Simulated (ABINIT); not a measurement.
Geometry relaxation of CsGeBr$_{3}$ (part 2 of 2)

The same run, continued: CsGeBr$_{3}$ (5 atoms in the cell); Kohn-Sham DFT of a periodic cell, LDA, PseudoDojo NC SR LDA v0.4.1 standard (ABINIT 10.8.3); cutoff 1088.46 eV, 4×4×4 k-mesh, fermi-dirac of 0.05 eV. The structure derives from a Materials Project entry. The run did not end well.

Geometry of the input (Å; fractional positions):
```
3.9693  2.2917  3.3350
-3.9693  2.2917  3.3350
0.0000  -4.5833  3.3350
Cs 0.0013  0.0013  0.0013
Br 0.5055  0.0287  0.5055
Br 0.5055  0.5055  0.0287
Br 0.0287  0.5055  0.5055
Ge 0.4771  0.4771  0.4771
```

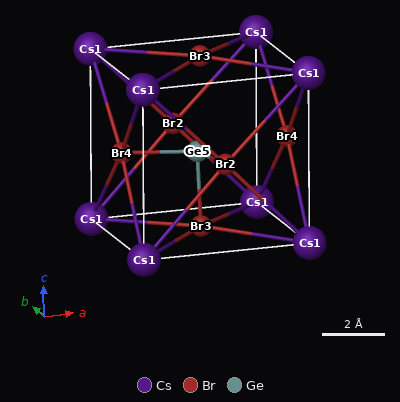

**Figure 1.** The geometry at step 1 of the log (ball-and-stick view of the cell of the calculation, seen slightly off an axis; atoms are numbered from 1 in the order of the input).

Log, continued
```
--- !ResultsGS
iteration_state: {dtset: 1, itime: 1, icycle: 1, }
comment   : Summary of ground state results
lattice_vectors:
- [  7.5008575,   4.3306221,   6.3021777, ]
- [ -7.5008575,   4.3306221,   6.3021777, ]
- [  0.0000000,  -8.6612442,   6.3021777, ]
lattice_lengths: [  10.71142,   10.71142,   10.71142, ]
lattice_angles: [ 88.897,  88.897,  88.897, ] # degrees, (23, 13, 12)
lattice_volume:   1.2282962E+03
convergence: {deltae:  1.316E-11, res2:  5.120E-13, residm:  2.500E-05, diffor: null, }
etotal    :  -1.60220397E+02
entropy   :   0.00000000E+00
fermie    :   9.22561549E-02
cartesian_stress_tensor: # hartree/bohr^3
- [  6.20831617E-05,   0.00000000E+00,   0.00000000E+00, ]
- [  0.00000000E+00,   6.20831617E-05,   1.30863401E-14, ]
- [  0.00000000E+00,   1.30863401E-14,   5.78782863E-05, ]
pressure_GPa:  -1.7853E+00
xred      :
- [  1.3040E-03,   1.3040E-03,   1.3040E-03, Cs]
- [  5.0547E-01,   2.8668E-02,   5.0547E-01, Br]
- [  5.0547E-01,   5.0547E-01,   2.8668E-02, Br]
- [  2.8668E-02,   5.0547E-01,   5.0547E-01, Br]
- [  4.7708E-01,   4.7708E-01,   4.7708E-01, Ge]
cartesian_forces: # hartree/bohr
- [  2.23658437E-21,   9.84742453E-22,  -6.09491318E-05, ]
- [ -3.58697888E-04,   2.07094322E-04,   3.29960144E-05, ]
- [  8.05816137E-22,  -4.14188645E-04,   3.29960144E-05, ]
- [  3.58697888E-04,   2.07094322E-04,   3.29960144E-05, ]
- [ -2.26544491E-21,   2.67927152E-21,  -3.80389114E-05, ]
force_length_stats: {min:   3.80389114E-05, max:   4.15500867E-04, mean:   2.69098129E-04, }
...

 Integrated electronic density in atomic spheres:
 ------------------------------------------------
 Atom  Sphere_radius  Integrated_density
    1        2.00000          4.47018339
    2        2.00000          4.21428178
    3        2.00000          4.21428178
    4        2.00000          4.21428178
    5        2.00000         11.42455680

---OUTPUT-----------------------------------------------------------------------

 Cartesian coordinates (xcart) [bohr]
 -1.25859037321583E-19 -1.30406617393487E-13  2.46548754452407E-02
  3.57644131702354E+00 -2.06485935714717E+00  6.55182618605686E+00
  9.17752391017599E-16  4.12971871419039E+00  6.55182618605686E+00
 -3.57644131702354E+00 -2.06485935714717E+00  6.55182618605686E+00
 -2.15589349259416E-16 -4.77091073064568E-11  9.01998383723119E+00
 Reduced coordinates (xred)
  1.30404000000000E-03  1.30404000000000E-03  1.30404000000000E-03
  5.05472460000000E-01  2.86681300000000E-02  5.05472460000000E-01
  5.05472460000000E-01  5.05472460000000E-01  2.86681300000000E-02
  2.86681300000000E-02  5.05472460000000E-01  5.05472460000000E-01
  4.77082910000000E-01  4.77082910000000E-01  4.77082910000000E-01
 Cartesian forces (fcart) [Ha/bohr]; max,rms= 4.14189E-04 1.86741E-04 (free atoms)
  2.23658436604745E-21  9.84742452792886E-22 -6.09491318059862E-05
 -3.58697888213566E-04  2.07094322319048E-04  3.29960144029676E-05
  8.05816137141521E-22 -4.14188644638096E-04  3.29960143996816E-05
  3.58697888213566E-04  2.07094322319048E-04  3.29960144029677E-05
 -2.26544490647139E-21  2.67927151561500E-21 -3.80389113996307E-05
 Gradient of E wrt nuclear positions in reduced coordinates (gred)
  3.84112259637267E-04  3.84112259637267E-04  3.84112259637267E-04
  1.58574774148829E-03 -3.79533572197810E-03  1.58574774148829E-03
  1.58574774148829E-03  1.58574774148829E-03 -3.79533572197810E-03
 -3.79533572197810E-03  1.58574774148829E-03  1.58574774148829E-03
  2.39727979364242E-04  2.39727979364242E-04  2.39727979364242E-04
 Scale of Primitive Cell (acell) [bohr]
  1.00000000000000E+00  1.00000000000000E+00  1.00000000000000E+00
 Real space primitive translations (rprimd) [bohr]
  7.50085746290000E+00  4.33062207530000E+00  6.30217770550000E+00
 -7.50085746290000E+00  4.33062207530000E+00  6.30217770550000E+00
  0.00000000000000E+00 -8.66124415070000E+00  6.30217770550000E+00
 Unitary Cell Volume (ucvol) [Bohr^3]=  1.22829615829996E+03
 Angles (23,13,12)= [degrees]
  8.88968743470048E+01  8.88968743470048E+01  8.88968743475445E+01
 Lengths [Bohr]
  1.07114235314229E+01  1.07114235314229E+01  1.07114235314330E+01
 Stress tensor in cartesian coordinates (strten) [Ha/bohr^3]
  6.20831616992504E-05  0.00000000000000E+00  0.00000000000000E+00
  0.00000000000000E+00  6.20831617278105E-05  1.30863400797712E-14
  0.00000000000000E+00  1.30863400797712E-14  5.78782862851795E-05
 Total energy (etotal) [Ha]= -1.60220396531422E+02

--- Iteration: ( 2/50) Internal Cycle: (1/1)
--------------------------------------------------------------------------------

---SELF-CONSISTENT-FIELD CONVERGENCE--------------------------------------------

--- !BeginCycle
iteration_state: {dtset: 1, itime: 2, icycle: 1, }
solver: {iscf: 7, nstep: 80, nline: 4, wfoptalg: 0, }
tolerances: {tolvrs: 1.00E-12, }
...

     iter   Etot(hartree)      deltaE(h)  residm     vres2
 ETOT  1  -160.21899308205    -1.602E+02 1.384E+03 4.443E+01
 ETOT  2  -160.22067324967    -1.680E-03 1.025E+02 3.639E+00
 ETOT  3  -160.22076547125    -9.222E-05 2.924E+02 1.124E+00
 ETOT  4  -160.22078881077    -2.334E-05 2.359E+02 1.261E-01
 ETOT  5  -160.22079124287    -2.432E-06 3.864E+01 5.744E-03
 ETOT  6  -160.22079159906    -3.562E-07 3.908E+00 8.432E-04
 ETOT  7  -160.22079163406    -3.500E-08 1.804E-01 3.090E-05
 ETOT  8  -160.22079163508    -1.017E-09 1.544E-02 4.828E-06
 ETOT  9  -160.22079163535    -2.736E-10 7.006E-04 2.020E-07
 ETOT 10  -160.22079163537    -2.396E-11 7.252E-05 4.999E-08
 ETOT 11  -160.22079163537     5.599E-12 3.243E-05 2.855E-09
 ETOT 12  -160.22079163537    -4.775E-12 8.542E-06 2.289E-10
 ETOT 13  -160.22079163538    -4.917E-12 1.636E-05 2.047E-10
 ETOT 14  -160.22079163538     1.421E-13 4.401E-06 3.240E-12
 ETOT 15  -160.22079163537     7.134E-12 8.717E-06 2.808E-12
 ETOT 16  -160.22079163537    -2.672E-12 2.307E-06 6.094E-13

 At SCF step   16       vres2   =  6.09E-13 < tolvrs=  1.00E-12 =>converged.

 Cartesian components of stress tensor (hartree/bohr^3)
  sigma(1 1)=  5.83057621E-05  sigma(3 2)=  1.32068094E-14
  sigma(2 2)=  5.83057621E-05  sigma(3 1)=  0.00000000E+00
  sigma(3 3)=  5.47519439E-05  sigma(2 1)=  0.00000000E+00

--- !ResultsGS
iteration_state: {dtset: 1, itime: 2, icycle: 1, }
comment   : Summary of ground state results
lattice_vectors:
- [  7.4868872,   4.3225563,   6.2912349, ]
- [ -7.4868872,   4.3225563,   6.2912349, ]
- [  0.0000000,  -8.6451126,   6.2912349, ]
lattice_lengths: [  10.69194,   10.69194,   10.69194, ]
lattice_angles: [ 88.892,  88.892,  88.892, ] # degrees, (23, 13, 12)
lattice_volume:   1.2216002E+03
convergence: {deltae: -2.672E-12, res2:  6.094E-13, residm:  2.307E-06, diffor: null, }
etotal    :  -1.60220792E+02
entropy   :   0.00000000E+00
fermie    :   9.44321088E-02
cartesian_stress_tensor: # hartree/bohr^3
- [  5.83057621E-05,   0.00000000E+00,   0.00000000E+00, ]
- [  0.00000000E+00,   5.83057621E-05,   1.32068094E-14, ]
- [  0.00000000E+00,   1.32068094E-14,   5.47519439E-05, ]
pressure_GPa:  -1.6806E+00
xred      :
- [  1.3008E-03,   1.3008E-03,   1.3008E-03, Cs]
- [  5.0546E-01,   2.8702E-02,   5.0546E-01, Br]
- [  5.0546E-01,   5.0546E-01,   2.8702E-02, Br]
- [  2.8702E-02,   5.0546E-01,   5.0546E-01, Br]
- [  4.7708E-01,   4.7708E-01,   4.7708E-01, Ge]
cartesian_forces: # hartree/bohr
- [ -1.61850880E-20,   5.85490548E-22,  -5.77212186E-05, ]
- [ -1.01116850E-05,   5.83798405E-06,  -1.94229483E-04, ]
- [ -2.68001203E-20,  -1.16759681E-05,  -1.94229483E-04, ]
- [  1.01116850E-05,   5.83798405E-06,  -1.94229483E-04, ]
- [  1.00449787E-19,  -1.83856362E-21,   6.40409669E-04, ]
force_length_stats: {min:   5.77212186E-05, max:   6.40409669E-04, mean:   2.56374245E-04, }
...

 Integrated electronic density in atomic spheres:
 ------------------------------------------------
 Atom  Sphere_radius  Integrated_density
    1        2.00000          4.47875159
    2        2.00000          4.21110637
    3        2.00000          4.21110637
    4        2.00000          4.21110637
    5        2.00000         11.42337389

---OUTPUT-----------------------------------------------------------------------

 Cartesian coordinates (xcart) [bohr]
  8.80066666887134E-20 -1.30177740274811E-13  2.45512226841933E-02
  3.56942218366898E+00 -2.06080685861540E+00  6.54048287062806E+00
  9.30601308201237E-16  4.12161371712703E+00  6.54048287062805E+00
 -3.56942218366898E+00 -2.06080685861540E+00  6.54048287062806E+00
  2.01344145407568E-16 -4.76256806224984E-11  9.00428402816403E+00
 Reduced coordinates (xred)
  1.30081629254234E-03  1.30081629254234E-03  1.30081629254237E-03
  5.05458264911667E-01  2.87017558294740E-02  5.05458264911667E-01
  5.05458264911667E-01  5.05458264911667E-01  2.87017558294742E-02
  2.87017558294740E-02  5.05458264911667E-01  5.05458264911667E-01
  4.77080898054649E-01  4.77080898054649E-01  4.77080898054649E-01
 Cartesian forces (fcart) [Ha/bohr]; max,rms= 6.40410E-04 1.87446E-04 (free atoms)
 -1.61850879864926E-20  5.85490547561991E-22 -5.77212185835378E-05
 -1.01116849945923E-05  5.83798405362226E-06 -1.94229483355793E-04
 -2.68001202725595E-20 -1.16759681072445E-05 -1.94229483355886E-04
  1.01116849945923E-05  5.83798405362224E-06 -1.94229483355793E-04
  1.00449787029857E-19 -1.83856362350577E-21  6.40409668651011E-04
 Gradient of E wrt nuclear positions in reduced coordinates (gred)
  3.63137746447339E-04  3.63137746447339E-04  3.63137746447339E-04
  1.27241333942622E-03  1.12100325043361E-03  1.27241333942622E-03
  1.27241333942622E-03  1.27241333942622E-03  1.12100325043361E-03
  1.12100325043361E-03  1.27241333942622E-03  1.27241333942622E-03
 -4.02896767573339E-03 -4.02896767573339E-03 -4.02896767573339E-03
 Scale of Primitive Cell (acell) [bohr]
  1.06919413238510E+01  1.06919413238510E+01  1.06919413238611E+01
 Real space primitive translations (rprimd) [bohr]
  7.48688715449422E+00  4.32255631398137E+00  6.29123492813623E+00
 -7.48688715449422E+00  4.32255631398137E+00  6.29123492813623E+00
  0.00000000000000E+00 -8.64511262806256E+00  6.29123492813623E+00
 Unitary Cell Volume (ucvol) [Bohr^3]=  1.22160021535280E+03
 Angles (23,13,12)= [degrees]
  8.88919567686803E+01  8.88919567686803E+01  8.88919567692199E+01
 Lengths [Bohr]
  1.06919413238510E+01  1.06919413238510E+01  1.06919413238611E+01
 Stress tensor in cartesian coordinates (strten) [Ha/bohr^3]
  5.83057620743093E-05  0.00000000000000E+00  0.00000000000000E+00
  0.00000000000000E+00  5.83057621031313E-05  1.32068094323095E-14
  0.00000000000000E+00  1.32068094323095E-14  5.47519439264618E-05
 Total energy (etotal) [Ha]= -1.60220791635374E+02

 Difference of energy with previous step (new-old):
           Absolute (Ha)=-3.95104E-04
           Relative     =-2.46600E-06

--- Iteration: ( 3/50) Internal Cycle: (1/1)
--------------------------------------------------------------------------------

---SELF-CONSISTENT-FIELD CONVERGENCE--------------------------------------------

--- !BeginCycle
iteration_state: {dtset: 1, itime: 3, icycle: 1, }
solver: {iscf: 7, nstep: 80, nline: 4, wfoptalg: 0, }
tolerances: {tolvrs: 1.00E-12, }
...

     iter   Etot(hartree)      deltaE(h)  residm     vres2
 ETOT  1  -159.62318684708    -1.596E+02 1.520E+02 1.295E+04
 ETOT  2  -160.16736625058    -5.442E-01 2.047E+01 9.630E+02
 ETOT  3  -160.21977687592    -5.241E-02 4.100E-01 1.927E+02
 ETOT  4  -160.22292986179    -3.153E-03 2.141E-01 3.149E+01
```

Trajectory as extended XYZ (Å, eV, eV/Å), 2 frames, from step=0 to step=1
```
5
Lattice="3.9693 2.2917 3.3350 -3.9693 2.2917 3.3350 0.0000 -4.5833 3.3350" Properties=species:S:1:pos:R:3:forces:R:3 step=0 energy=-4359.81909
Cs    0.0000    0.0000    0.0130    0.0000   0.0000  -0.0031
Br    1.8926   -1.0927    3.4671   -0.0184   0.0106   0.0017
Br    0.0000    2.1854    3.4671    0.0000  -0.0213   0.0017
Br   -1.8926   -1.0927    3.4671    0.0184   0.0106   0.0017
Ge    0.0000    0.0000    4.7732    0.0000   0.0000  -0.0020
5
Lattice="3.9619 2.2874 3.3292 -3.9619 2.2874 3.3292 0.0000 -4.5748 3.3292" Properties=species:S:1:pos:R:3:forces:R:3 step=1 energy=-4359.82985
Cs    0.0000    0.0000    0.0130    0.0000   0.0000  -0.0030
Br    1.8889   -1.0905    3.4611   -0.0005   0.0003  -0.0100
Br    0.0000    2.1811    3.4611    0.0000  -0.0006  -0.0100
Br   -1.8889   -1.0905    3.4611    0.0005   0.0003  -0.0100
Ge    0.0000    0.0000    4.7649    0.0000   0.0000   0.0329
```

Outcome

| quantity | value |
| --- | --- |
| outcome | stopped at the time limit |
| space group (tolerance 0.01 Å) | R3m (160) |
| electrons treated | 44 |
| free energy | −4359.8298 eV |
| gap on the k-point mesh | 1.11 eV |
| pressure | −1.68 GPa |
| final volume | 181.02 Å³ |
| largest force (length of the vector) at the end | 0.033 eV/Å |
| final cell | a = 5.658 Å, b = 5.658 Å, c = 5.658 Å, α = 88.89°, β = 88.89°, γ = 88.89° |

Diagnosis

The run was cut off by its time limit, so the output is incomplete.

Hardware used: one thread of Intel Xeon Platinum 8259CL (Skylake/Cascade Lake). The host was shared with other jobs.
